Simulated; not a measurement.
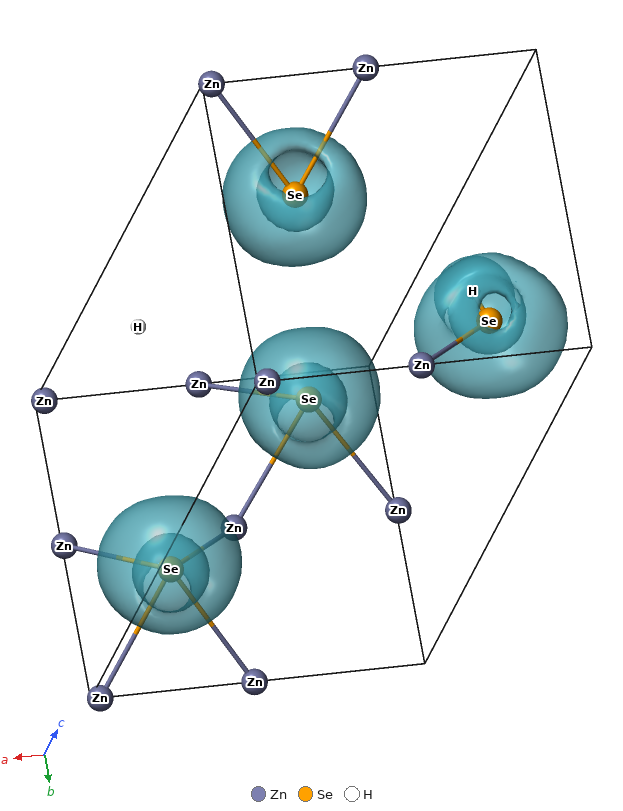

Zn4HSe4 (cell charge +1, with a compensating background) (distorted or defective cell). Isosurface of the ELF at 0.7 (cyan), seen at an oblique angle. Only the valence region is drawn (cores and ρ < 0.01 e/Å³ removed). Sticks mark near contacts.

PAW files of the earlier set (soft_1).

Computed with DFT LDA, scalar-relativistic, plane waves, PAW.

In a PAW calculation such maps are meaningful between the atoms, not at the nuclei.

```
Zn Se H
1.0
    -3.98200   -3.98200    0.00000
    -3.98200    3.98200    0.00000
     3.98200    0.00000   -5.25853
Zn Se H
4 4 1
Direct
  0.97459 0.00561 0.00481
  0.49399 0.49876 0.01353
  0.00177 0.49862 0.01326
  0.51321 0.00642 0.00551
  0.10516 0.60899 0.72746
  0.60196 0.12033 0.72156
  0.88629 0.88665 0.29022
  0.38035 0.36360 0.27875
  0.00100 0.30267 0.52044
```

What do the ELF domains correspond to?

Answer. At this value the surface marks out three regions wrapped around Se (the valence shell of each) and one joined region spread over several atoms (H, Se), in which their bonds and any lone pairs are merged, counted in one cell of 9 atoms. Any copies at cell faces, edges or corners count once.

Values along some short contacts:
Se–H (1.58 Å): the ELF climbs to about 1 towards the hydrogen, as it does in any bond to H: an ordinary covalent bond to hydrogen. Zn–Se (2.43 Å): the ELF is about 0.55 at the midpoint.

The LDA relaxation behind this (9 atoms in its input) took 7.1 min of wall time on 4 threads of Arm Neoverse N1, with a peak memory of 1.2 GiB. The command was `dft run input.yaml --threads 4 --pin off --max-ram 8192MiB --backend cpu --events-out ev --progress --plain --runs-dir out`. The host was shared with other jobs. The program was a development build.
